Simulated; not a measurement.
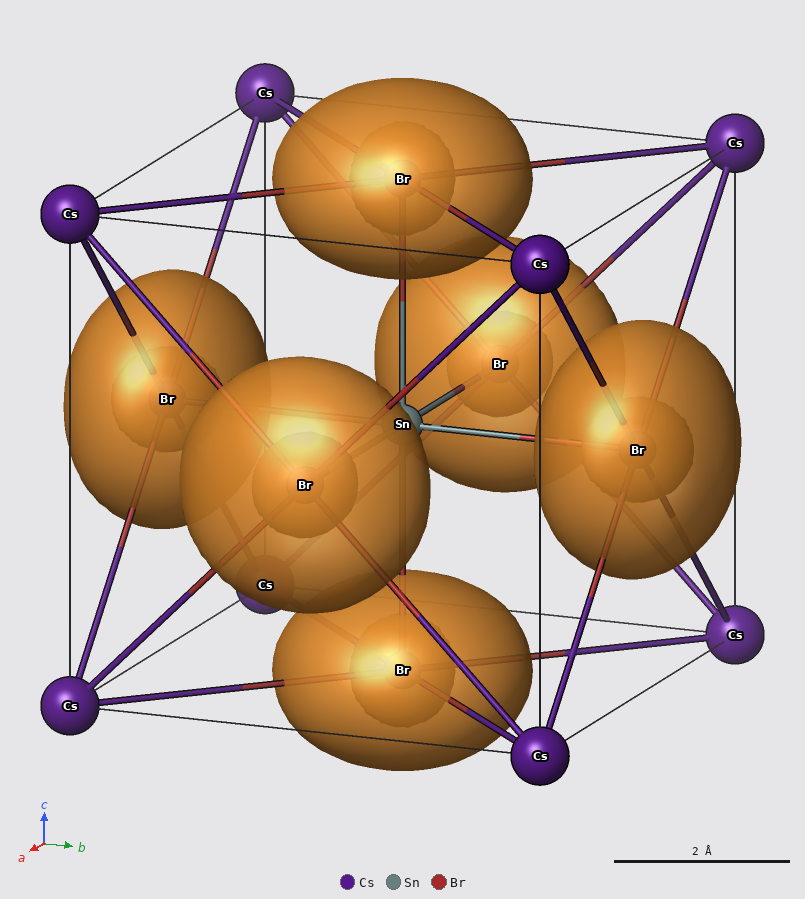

CsSnBr$_{3}$. Isosurface of the ELF at 0.7 (orange), seen slightly off an axis. Only the valence region is drawn (cores and ρ < 0.01 e/Å³ removed). Sticks mark near contacts.

Space group Pm-3m; a cell that goes back to a database of computed crystals (as listed there, or changed since), not necessarily the ambient phase.

All numbers below come from Kohn-Sham DFT of a periodic cell, RPBE, built-in PAW.

Core electrons are frozen (PAW), and the valence fields are smoothed inside the atomic spheres.

Input

```
crystal:
  lattice:
    - [5.83900561, 0.0, 0.0]
    - [0.0, 5.83900561, 0.0]
    - [0.0, 0.0, 5.83900561]
  atoms:
    - { symbol: Cs, position: [0.0, 0.0, 0.0] }
    - { symbol: Sn, position: [0.5, 0.5, 0.5] }
    - { symbol: Br, position: [0.0, 0.5, 0.5] }
    - { symbol: Br, position: [0.5, 0.5, 0.0] }
    - { symbol: Br, position: [0.5, 0.0, 0.5] }
hamiltonian:
  xc: rpbe
  pseudopotentials: { kind: paw }
kpoints:
  mp_grid: { grid: [5, 5, 5] }
  band_path:
    path:
      - [[0.0, 0.0, 0.0], [0.0, 0.5, 0.0], [0.5, 0.5, 0.0], [0.0, 0.0, 0.0], [0.5, 0.5, 0.5], [0.0, 0.5, 0.0]]
      - [[0.5, 0.5, 0.0], [0.5, 0.5, 0.5]]
    npoints: 14
scf:
  occupations: { method: fermi_dirac, width: 0.05 }
  n_extra_bands: 12
output:
  forces: true
  stress: true
  eigenvalues: true
  fatbands: false
  write_density: true
  write_potential: true
  elf: true
  volumetric_format: npy
```

Run with:

```sh
dft run input.yaml --threads 2 --pin off --max-ram 5632MiB --backend cpu --events-out ev --progress --plain --runs-dir out
```

Below, planes, directions and counts refer to the conventional cell (a = 5.84 Å, b = 5.84 Å, c = 5.84 Å, α = 90.00°, β = 90.00°, γ = 90.00°).

Describe the localisation domains.

Answer. The surface consists of three regions wrapped around Br (the valence shell of each), counted in one cell of 5 atoms. Any copies at cell faces, edges or corners count once.

Values along some short contacts:
Sn–Br (2.92 Å): the ELF is about 0.35 at the midpoint. Cs–Br (4.13 Å): the ELF is about 0 at the midpoint: an ionic contact with no shared pair.

Does the calculation give a band gap?

Answer. It is gapped, with a Kohn–Sham gap of 1.9 eV on the k-point mesh (the band edges may lie off the mesh, which would make the gap smaller).

Timing: the RPBE band structure behind this (5 atoms in its input) took 2.5 s of wall time on 2 threads of AMD EPYC 9R45 (Zen 5), with a peak memory of 0.63 GiB. The host was shared, so the time is rough. The program was a development build.
